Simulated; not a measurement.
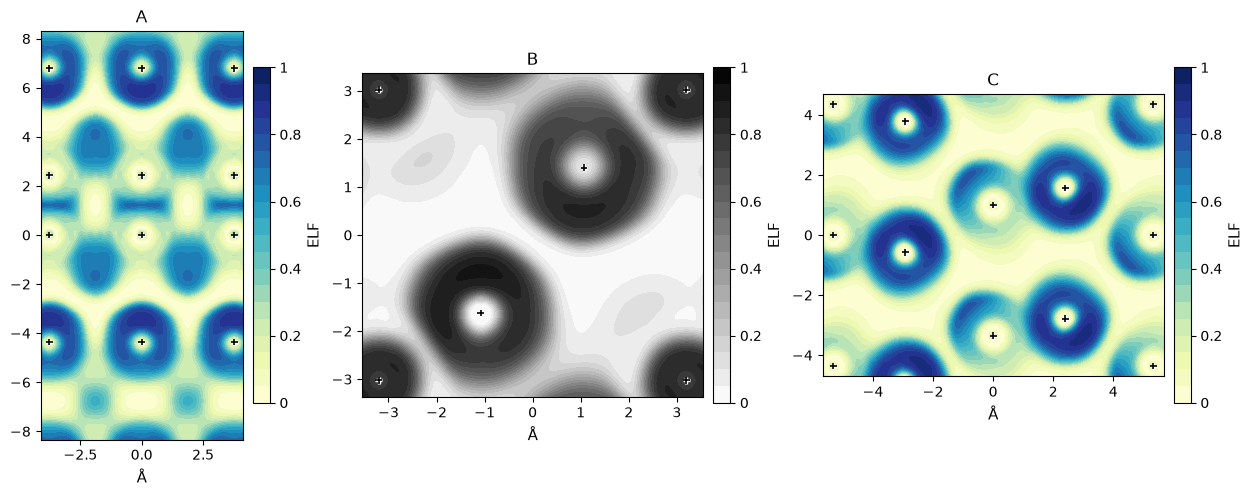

The ELF of 3 systems, each on a plane through atoms (crosses mark nuclei in the plane).

These are results of DFT PBE+D3(BJ), scalar-relativistic, plane waves, PAW, not measurements.

System 1: Hf₅Se₈S₂, the (010) plane of the conventional cell. Space group Cm; a generated structure, not necessarily the stable one.

System 2: GeS, the (010) plane of the conventional cell. Space group Pnma.

```
CELL_PARAMETERS angstrom
10.65632 0.00000 0.00000
0.00000 3.67938 0.00000
0.00000 0.00000 4.35809
ATOMIC_POSITIONS crystal
Ge 0.12445 0.25000 0.13524
Ge 0.37555 0.75000 0.63524
Ge 0.62445 0.25000 0.36476
Ge 0.87555 0.75000 0.86476
S 0.84939 0.25000 0.49492
S 0.65061 0.75000 0.99492
S 0.34939 0.25000 0.00508
S 0.15061 0.75000 0.50508
```

System 3: GaSe, the (100) plane of the conventional cell. Space group P6₃/mmc.

```xyz
8
Lattice="3.7695 0.0000 0.0000 -1.8848 3.2645 0.0000 0.0000 0.0000 15.9607" Properties=species:S:1:pos:R:3 pbc="T T T"
Ga    0.0000    2.1763    2.7684
Ga    1.8848    1.0882   10.7488
Ga    0.0000    2.1763    5.2120
Ga    1.8848    1.0882   13.1923
Se    0.0000    2.1763    9.5707
Se    1.8848    1.0882    1.5903
Se    0.0000    2.1763   14.3704
Se    1.8848    1.0882    6.3900
```

**Which map belongs to which system?**

Panel A is system 3, GaSe: the plane holds Ga and Se. Ga–Ga (2.44 Å): the ELF peaks at about 0.70 between the atoms. Panel B is system 1, Hf₅Se₈S₂: the plane holds Hf, Se and S. Hf–S (2.54 Å): the ELF peaks at about 0.85 in the valence shell of S, 0.8 Å from its nucleus, and is about 0.40 at the midpoint. Panel C is system 2, GeS: the plane holds Ge and S. Ge–S (2.46 Å): the ELF peaks at about 0.90 in the valence shell of S, 0.8 Å from its nucleus, and is about 0.65 at the midpoint.

Cost: 3 timed runs behind this (PBE+D3(BJ) cell relaxation; inputs of 8 to 15 atoms) took 36 s to 9 min of wall time each, on 1 to 4 threads of various AMD EPYC and Intel Xeon processors. Launch command of the longest: `dft run input.yaml --threads 4 --pin off --max-ram 10240MiB --backend cpu --events-out ev --progress --plain --runs-dir out`. The hosts were shared, and the program was a development build.
